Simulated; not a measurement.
Given this structure:

```xyz
2
Lattice="3.5430 0.0000 0.0000 0.0000 3.5430 0.0000 0.0000 0.0000 3.4367" Properties=species:S:1:pos:R:3 pbc="T T T"
Sc    1.7715    1.7715    1.7183
Cd    0.0000    0.0000    0.0000
```

Interpret the file: composition, symmetry and coordination.

Formula: ScCd. Its lattice is primitive tetragonal, its space group P4/mmm (No. 123). It has 2 atoms to the cell (1 Sc, 1 Cd). Within bonding distance, the neighbour counts come to Sc 14 and Cd 14.

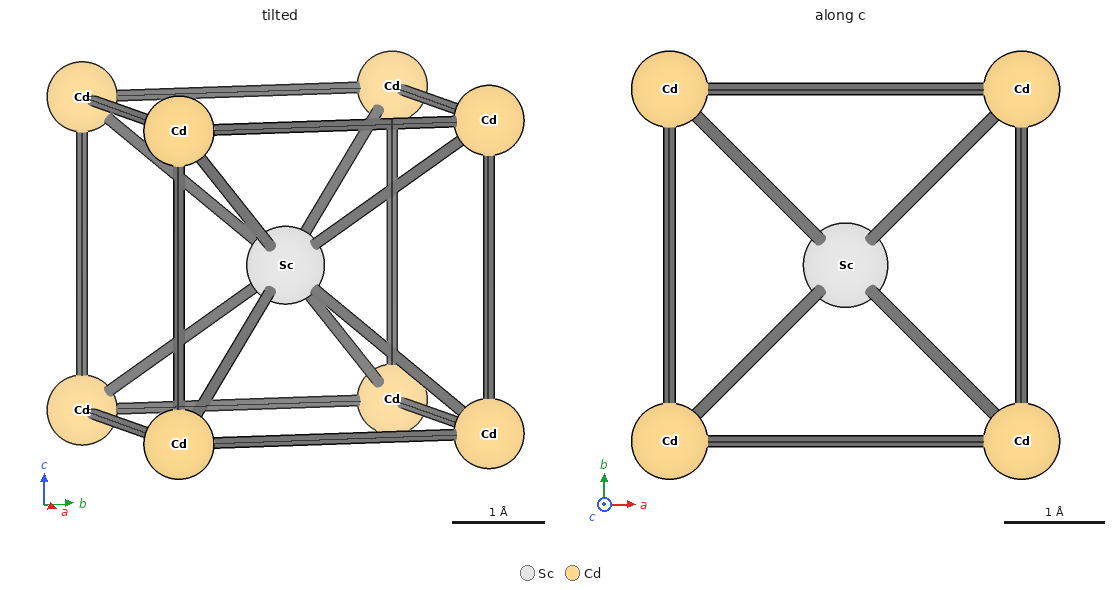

This ball-and-stick model is shown slightly off an axis and along the c axis. The edges of the conventional unit cell are marked.

Origin of the cell: a structure listed in the Materials Project. Later steps of the study changed the cell or its atoms. The program was used for an electronic-structure calculation on it.

Timing: the PBE single point behind this (2 atoms in its input) took 1.9 s (wall time) on one thread (processor not recorded). The program was a development build.
